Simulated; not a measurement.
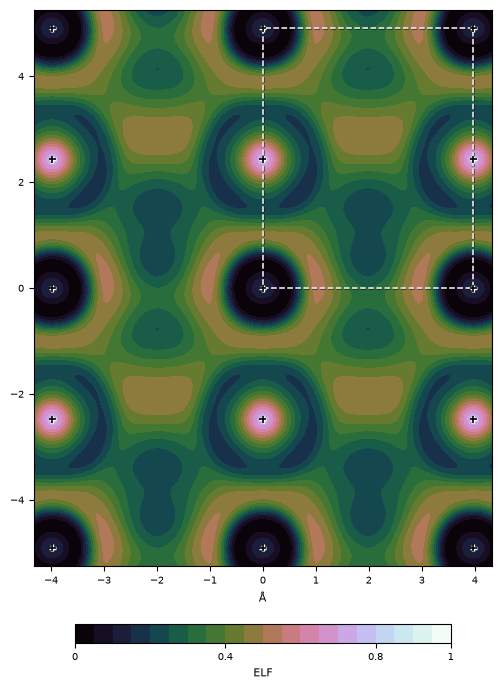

The ELF on a plane through atoms (crosses mark nuclei in the plane).

These are results of an electronic-structure code, DFT PBEsol, scalar-relativistic, plane waves, PAW, not measurements.

Candidates:
A. AlNi₂, a = 3.97 Å, b = 3.97 Å, c = 4.91 Å, α = 90.00°, β = 90.00°, γ = 120.00°. Space group P-3m1; a cell that goes back to a database of computed crystals (as listed there, or changed since), not necessarily the ambient phase; computed without spin polarisation.
B. NaHg₂, a = 4.88 Å, b = 4.88 Å, c = 2.98 Å, α = 90.00°, β = 90.00°, γ = 120.00°. Space group P6/mmm; changed on purpose from its base cell (volume × 0.88, shape and atoms relaxed); computed pressure about 6 GPa in this cell; computed without spin polarisation.
C. ZnPt, a = 2.84 Å, b = 2.84 Å, c = 3.47 Å, α = 90.00°, β = 90.00°, γ = 90.00°. Space group P4/mmm.

Which candidate gave the map?

Candidate A: AlNi₂ on the (010) plane of the conventional cell, which holds Al and Ni. Al–Ni (2.43 Å): the ELF is about 0.35 at the midpoint. Al–Ni (2.48 Å): the ELF is about 0.40 at the midpoint.

Wall time of the runs: PBEsol fixed-volume relaxation (3 atoms), 78 s; PBEsol cell relaxation (2 runs, 2 to 6 atoms), 46 s to 2.1 min each. They ran on one thread of various Arm Neoverse processors. This isn't a like-for-like benchmark. The hosts were shared, and the program was a development build.
